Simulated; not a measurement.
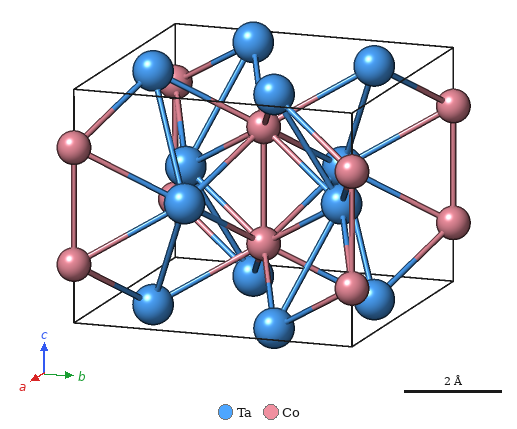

Structure drawing (ball-and-stick), viewed slightly off an axis. The frame is the conventional unit cell; atoms at its boundary are shown with their periodic copies.

Ta2Co, space group I4/mcm (No. 140), a = 6.128 Å, b = 6.128 Å, c = 4.978 Å, α = 90.00°, β = 90.00°, γ = 90.00°. It goes back to a structure as deposited in the Crystallography Open Database. Earlier steps of the study, as a rule a relaxation of our own, may have changed the cell and positions, so they can lie some per cent off the listed ones. It was run through an electronic-structure code as a DFT input.

This one geometry was computed with an electronic-structure code (DFT, plane waves, PAW) at three levels of theory: LDA, PBE and r2SCAN.

### Which level gives the highest pressure at this volume, and what does that say about its equilibrium volume?

Highest: PBE (0.0 GPa), which points to the largest equilibrium volume. Lowest, with the smallest volume: LDA (-13.3 GPa). Levels within 0.5 GPa of each other can't be told apart.

### How does the band gap change with the level of theory?

All levels give a metal.

### Collect the results in a table.

| level | cutoff (eV) | k-mesh of the run's cell | gap (eV) | pressure (GPa) |
| --- | --- | --- | --- | --- |
| LDA | 420 | 10×10×10 | metal | -13.3 |
| PBE | 420 | 10×10×10 | metal | 0.0 |
| r2SCAN | 500 | 10×10×10 | metal | -4.2 |

Gaps are taken on the k-mesh, the band path or extra points of each run.

Wall time of the runs with 6 atoms in the input: PBE single point, 2.5 min; LDA single point, 2.7 min; r2SCAN single point, 3.9 min. They ran on one thread of Arm Neoverse V1. Launch command: `dft run input.yaml --threads 1 --pin off --max-ram 2560MiB --backend cpu --events-out ev --progress --plain --runs-dir out`. The times give a sense of scale, and aren't a controlled comparison. The hosts were shared, and the program was a development build.
